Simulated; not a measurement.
Start from this file.

```cif
data_structure
_symmetry_space_group_name_H-M 'P 1'
_symmetry_Int_Tables_number 1
_cell_length_a 4.9242
_cell_length_b 4.9242
_cell_length_c 5.1431
_cell_angle_alpha 105.136
_cell_angle_beta 105.136
_cell_angle_gamma 117.036
_cell_volume 96.20
loop_
_atom_site_label
_atom_site_type_symbol
_atom_site_fract_x
_atom_site_fract_y
_atom_site_fract_z
_atom_site_occupancy
C1 C 0.00000 0.00000 0.00000 1
C2 C 0.49961 0.51667 0.97980 1
C3 C 0.02282 0.03993 0.50487 1
C4 C 0.51752 0.54145 0.53247 1
C5 C 0.92739 0.42992 0.83197 1
C6 C 0.44728 0.95660 0.88587 1
C7 C 0.93192 0.45929 0.32698 1
C8 C 0.43203 0.93534 0.34045 1
C9 C 0.85021 0.23151 0.03492 1
C10 C 0.34010 0.71749 0.00925 1
C11 C 0.86368 0.25053 0.50034 1
C12 C 0.36462 0.74297 0.55422 1
C13 C 0.74493 0.62664 0.84288 1
C14 C 0.22948 0.12996 0.85530 1
C15 C 0.74722 0.65832 0.34785 1
C16 C 0.26507 0.12445 0.33519 1
```

Say what kind of structure these coordinates give.

The element is carbon. The space group is P1: only translations remain. It is a distorted form of a primitive hexagonal structure, space group P6_3/mmc (No. 194) within 0.45 Å: hexagonal diamond (lonsdaleite type). The cell holds 16 atoms.

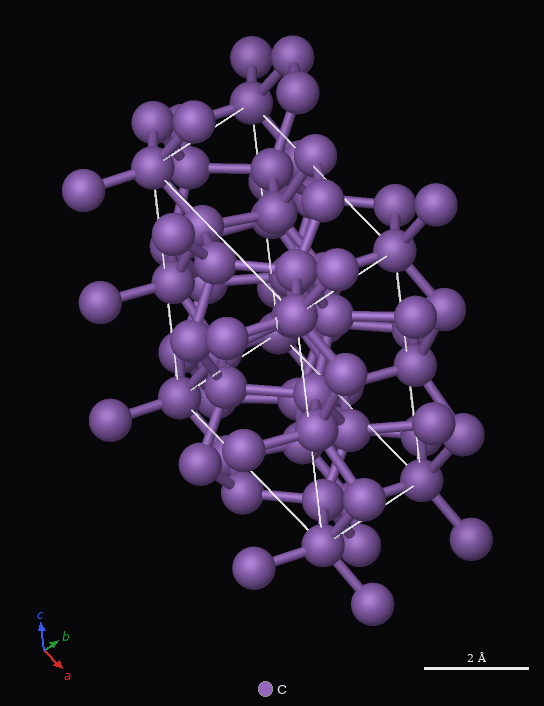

Ball-and-stick representation of a periodic structure, projected slightly off an axis. Thin lines show the unit cell, with boundary atoms drawn in all their periodic places. The bonded neighbours beyond the faces are included.

The structure was taken from an entry, possibly a prediction, of the Crystallography Open Database. Later steps of the study changed the cell or its atoms. An electronic-structure calculation with the program was run on it.

At this level of theory the cell isn't at rest (stretched, at -20 GPa and force components up to 5.3 eV/Å), so its distances can differ from those at equilibrium, the more so the softer the solid.

Run time: the PBEsol single point behind this (16 atoms in its input) took 8 s of wall time on 4 threads (processor not recorded). The command was `dft run input.yaml --threads 4 --pin off --max-ram 5120MiB --backend cpu --events-out ev --progress --plain --runs-dir out`. The program was a development build.
